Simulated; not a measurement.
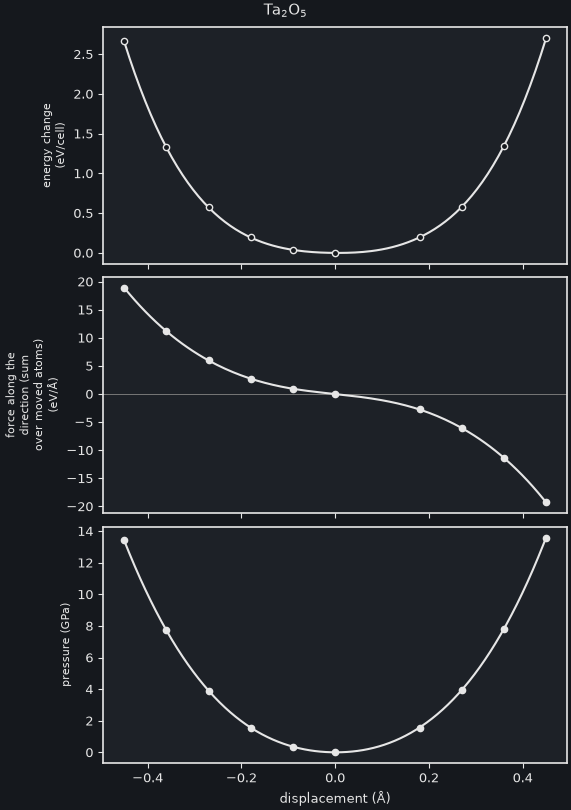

The figure shows the energy change, force along the direction (sum over moved atoms) and pressure against displacement for Ta₂O₅, space group Cmmm (No. 65).

The given structure:
```yaml
crystal:
  lattice:
    - [3.83777, 0.00000, -0.03034]
    - [0.00000, 3.85791, 0.00000]
    - [-1.86878, 0.00000, 6.53215]
  atoms:
    - { symbol: Ta, position: [0.64567, 0.00000, 0.79142] }
    - { symbol: Ta, position: [0.35433, 0.00000, 0.20858] }
    - { symbol: O, position: [0.64929, 0.50000, 0.79890] }
    - { symbol: O, position: [0.35071, 0.50000, 0.20110] }
    - { symbol: O, position: [0.18506, 0.00000, 0.87023] }
    - { symbol: O, position: [0.81494, 0.00000, 0.12977] }
    - { symbol: O, position: [0.50000, 0.00000, 0.50000] }
```

Method: one atom of a crystal moved along a line, all else fixed, by plane-wave density functional theory with PAW datasets, free energies less that of the undisturbed cell, pressure positive in compression; scalar-relativistic. Level: r2SCAN, no spin polarisation.

```json
{"setting": "wave cutoff", "value": "500 eV"}
{"setting": "k mesh", "value": "6×6×4"}
{"setting": "occupations", "value": "Gaussian"}
{"setting": "smearing width", "value": "0.05 eV"}
{"setting": "k shift", "value": "(0, 0, 0) (mesh steps)"}
{"setting": "start", "value": "relaxed"}
{"setting": "moved atom", "value": "1"}
{"setting": "direction", "value": "(1, 0, 0) (Cartesian unit vector)"}
```

Question: Is the given structure stable along this path?

Answer: Yes: the energy rises on both sides of the starting structure, which is therefore a minimum along this path.

Question: Read off the course of the force along the direction (sum over moved atoms).

Answer: It falls from 18.9 eV/Å at displacement −0.45 Å to −19.3 eV/Å at 0.45 Å, and changes sign near 0.00 Å.

Caveats: atoms far too close at some points of the scan.

Time and hardware: 10 of the runs behind this (r2SCAN single point; inputs of 7 atoms) took 9.2 to 33 s of wall time each (median 22 s), on 2 threads of Intel Xeon 6975P-C (Granite Rapids) or Intel Xeon Platinum 8259CL (Skylake/Cascade Lake). Launch command: `dft run input.yaml --threads 2 --pin off --max-ram 5120MiB --backend cpu --events-out ev --progress --plain --runs-dir out`. The hosts were shared, so the times are rough. The program was a development build.
